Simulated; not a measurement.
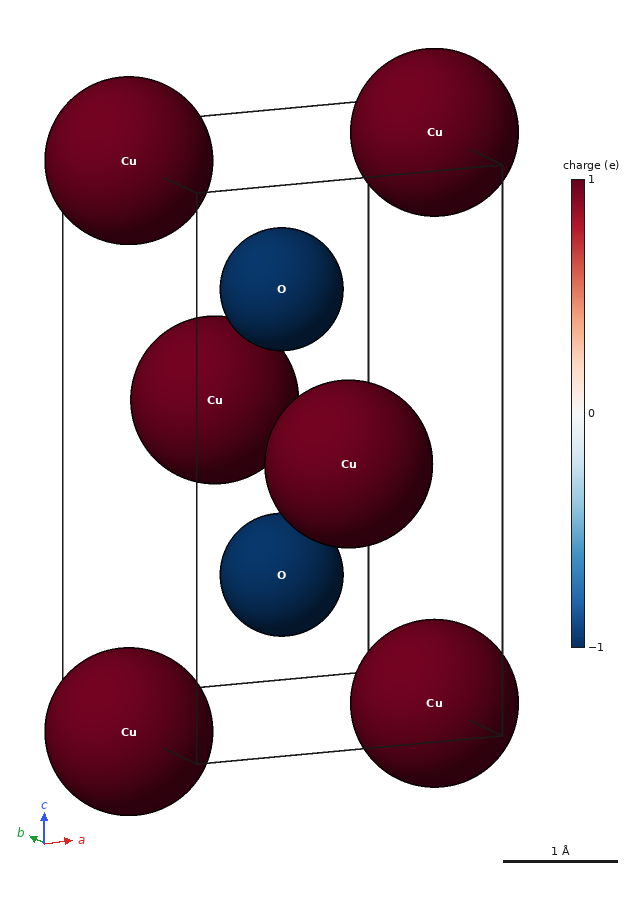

Crystal structure, spheres-only style, seen slightly off an axis. One simulation cell is outlined, and atoms on its boundary appear in each equivalent place. The atoms of this CuO cell are coloured by their Bader charge.

Setup: unnamed code, DFT PBE, scalar-relativistic, plane waves, PAW; a 420 eV plane-wave basis, Brillouin-zone sampling on a 14×14×8 mesh, Gaussian smearing of 0.1 eV, no spin polarisation.

### Interpret the colouring.

Most positive: Cu; most negative: O. Charges: about Cu +1.0 e; O -1.0 e.

The structure comes from a structure as deposited in the Crystallography Open Database. Earlier steps of the study, as a rule a relaxation of our own, may have changed the cell and positions, so they can lie some per cent off the listed ones. It went into a calculation with the program.

A run of the PBE single point behind this (4 atoms in its input) took 2.5 min on one thread of Arm Neoverse V1, with a peak memory of 1.3 GiB. The host was shared, and the program was a development build.
